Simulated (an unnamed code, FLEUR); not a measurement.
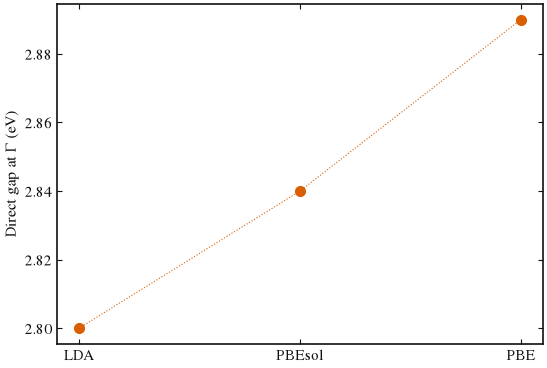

Direct gap at Γ, by several methods on one cell of BaTiO₃, space group R3m, 5 atoms in the primitive cell, volume scaled by a factor 0.94; a = 5.539 Å, c = 6.813 Å (hexagonal axes). All runs are without spin-orbit coupling and carry no moments. The cell is at 18 GPa in PBE. The smallest gap is indirect or lies off these points.

| method | program | Γ (eV) |
| --- | --- | --- |
| LDA | FLEUR | 2.80 |
| PBEsol | unnamed-code LAPW | 2.84 |
| PBE | unnamed-code LAPW | 2.89 |

**Estimate the r2SCAN values. It was run as: r2SCAN, all-electron, 7×7×7 k mesh, Fermi-Dirac smearing of 0.05 eV (FLEUR MaX-R8.1 (later development tree)).**

A meta-GGA of this kind opens the gap over the LDA and GGA values shown, the highest of which is 2.89 eV (PBE) at Γ. r2SCAN gives 3.28 eV at Γ, which is +0.39 eV from PBE at Γ.

**How do the methods rank at Γ?**

From low to high: LDA 2.80, PBEsol 2.84, PBE 2.89, r2SCAN 3.28 eV. Too close to rank are LDA against PBEsol (different programs).

Settings. LDA: all-electron, 7×7×7 k mesh, Fermi-Dirac smearing of 0.05 eV (FLEUR MaX-R8.1 (later development tree)). PBEsol: all-electron LAPW, 7×7×7 k mesh, Fermi-Dirac smearing of 0.05 eV (unnamed code). PBE: all-electron LAPW, 7×7×7 k mesh, Fermi-Dirac smearing of 0.05 eV (unnamed code).

The runs come from different programs, which adds differences of its own. LDA, GGA and most meta-GGA functionals understate gaps. r2SCAN: the meta-GGA is that of a development version, with a GGA for the radial functions and cores and without core tails. Over all k points computed the smallest gap is 2.57 eV in LDA, 2.61 eV in PBEsol, 2.66 eV in PBE and 3.03 eV in r2SCAN, from the valence top at (0.429, 0.429, 0.429) in reduced coordinates to the conduction bottom at Γ, and a mesh with an odd division can miss a smaller one.

Wall time of the runs with 5 atoms in the input: PBEsol single point in the unnamed code, 30 s on 4 threads; PBE single point in the unnamed code, 1.8 min on 4 threads. The hosts were shared, so the times are rough. The unnamed code was a development build.
